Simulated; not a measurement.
System: Sc.

Space group P-1. This isn't the usual form at ambient conditions. The cell comes from a database of computed structures, not from a measurement.

```
CELL_PARAMETERS angstrom
-4.70407 -2.84414 0.00000
1.69985 -2.84414 0.00000
1.54899 0.92645 2.67418
ATOMIC_POSITIONS crystal
Sc 0.50000 0.50000 0.00000
Sc 0.00000 0.00000 0.00000
```

Level of theory: DFT PBE, scalar-relativistic, plane waves, PAW.

Which states lie at the band edges, or at the Fermi level if it is a metal?

Answer. The calculation finds no gap at the Fermi level. The states at the Fermi level: Sc 3d (over 95 %) by Löwdin projection on a minimal orbital set.

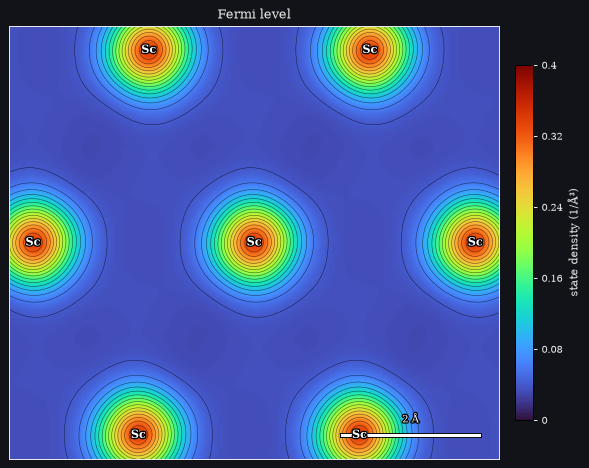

Computed densities of these states (window −0.25 to +0.25 eV about the Fermi level) on the (110) plane of the conventional cell.

The plotted fields are those of the smooth pseudo-waves, so they aren't physical inside the PAW spheres.

Run time: 11 s on 1 thread of Arm Neoverse V2, on a shared host, peak memory 0.54 GiB.
